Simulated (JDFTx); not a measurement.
**A series of single points on BaO**

System: BaO (Fm-3m, 2 atoms in the cell).
Method: Kohn-Sham DFT of a periodic cell, PBEsol, PseudoDojo-SR-PBEsol-0.4.1-standard, no spin polarisation (JDFTx 1.7.0 (patched build)).

The 7 runs differ only in the geometry, by an even scaling of the cell at fixed fractional positions. The structure derives from an entry of the Crystallography Open Database.

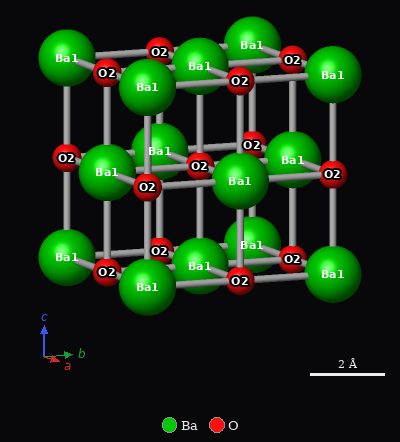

Figure 1. The structure of run 4 (ball-and-stick view of the cell 4 times as large as that of the calculation, set on its symmetry axes, seen slightly off an axis; atoms are numbered from 1 in the order of the input).

## Input of run 4
```
lattice \
    0.0000000000     5.1967468427     5.1967468427 \
    5.1967468427     0.0000000000     5.1967468427 \
    5.1967468427     5.1967468427     0.0000000000
coords-type Lattice
ion Ba     0.0000000000     0.0000000000     0.0000000000 1
ion O      0.5000000000     0.5000000000     0.5000000000 1

ion-species pseudo/Ba.upf
ion-species pseudo/O.upf
elec-cutoff 42 336
elec-ex-corr gga-PBEsol
kpoint-folding 8 8 8
elec-smearing Fermi 0.0018374661
elec-n-bands 14
electronic-SCF nIterations 100 energyDiffThreshold 1e-09
electronic-minimize nIterations 30 energyDiffThreshold 1e-7
forces-output-coords Cartesian

dump-name run.$VAR
dump End Ecomponents EigStats BandEigs Kpoints Forces Stress
```

Command:
```bash
jdftx -c 1 -i BaO.in -o BaO.out
```

Lattice vectors (Å) and fractional positions of run 4:
```
   0.000000    2.750000    2.750000
   2.750000    0.000000    2.750000
   2.750000    2.750000    0.000000
Ba  0.000000  0.000000  0.000000
O   0.500000  0.500000  0.500000
```

Run 6 differs from it as follows:
```diff
-    0.0000000000     5.1967468427     5.1967468427 \
-    5.1967468427     0.0000000000     5.1967468427 \
-    5.1967468427     5.1967468427     0.0000000000
+    0.0000000000     5.2651329330     5.2651329330 \
+    5.2651329330     0.0000000000     5.2651329330 \
+    5.2651329330     5.2651329330     0.0000000000
```

## Results, with one run withheld

```csv
run,volume per atom (Å³),"free energy per atom, from the lowest run given (meV)",pressure (GPa),gap on the mesh (eV)
1,19.549,23.48,5.97,1.57
2,19.965,10.70,3.88,1.67
3,20.381,3.06,2.01,1.75
4,20.797,0.00,0.35,1.83
5,21.213,1.04,−1.14,1.90
6,21.629,?,?,?
7,22.045,13.69,−3.67,2.03
```

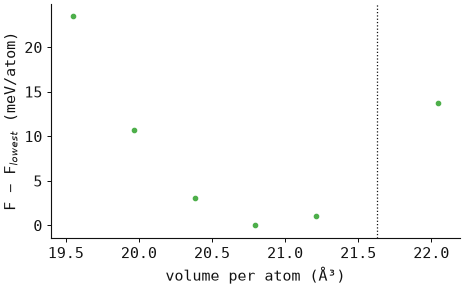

Figure 2. Free energy per atom of the runs given; the dotted line marks run 6.

Fit the runs given and predict run 6.

A cubic polynomial in V^(−2/3) (the Birch–Murnaghan form), fitted to the 6 runs given, misses them by under 0.01 meV per atom. With x = V^(−2/3) − 0.13294 Å⁻², it reads F = 0.70577 + 1456.9 x + 6.5614e+05 x² + 1.6823e+06 x³ (meV per atom). At run 6 it gives 5.73 meV per atom, and the run itself gives 5.73. The slope of the fit gives a pressure −dF/dV of −2.46 GPa there, and the run prints −2.48 GPa. The fit has its minimum at 20.893 Å³ per atom, where V d²F/dV² gives 77.1 GPa: the bulk modulus at this level, since symmetry fixes the shape and the positions. The gap on the mesh goes, without turning, from 1.57 eV in run 1 to 2.03 eV in run 7; run 6 has 1.97 eV. These are gaps of this functional on this mesh, which can miss the band edges; they aren't the measured gap.

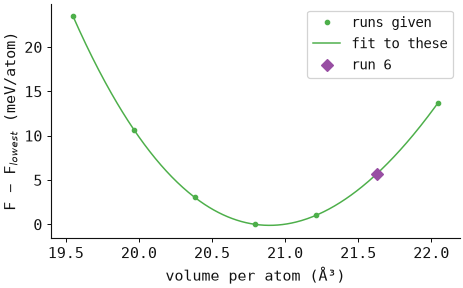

Figure 3. The fit and the withheld run.

## Some lines of the output (run 6)
```
[...]
unit cell volume = 291.916
     Etot =      -41.8158386171227079
        F =      -41.8158386171269854
	HOMO-LUMO gap: +0.072406
	Optical gap  : +0.072406 at state 20 ( [ +0.000000 +0.500000 +0.500000 ] spin 0 )
```

Timing: 7 timed runs behind this (PBEsol equation of state; inputs of 2 atoms) took 1.8 to 2.1 min of wall time each (median 1.8 min), on one thread of Arm Neoverse V1. The hosts were shared, so the times are rough.
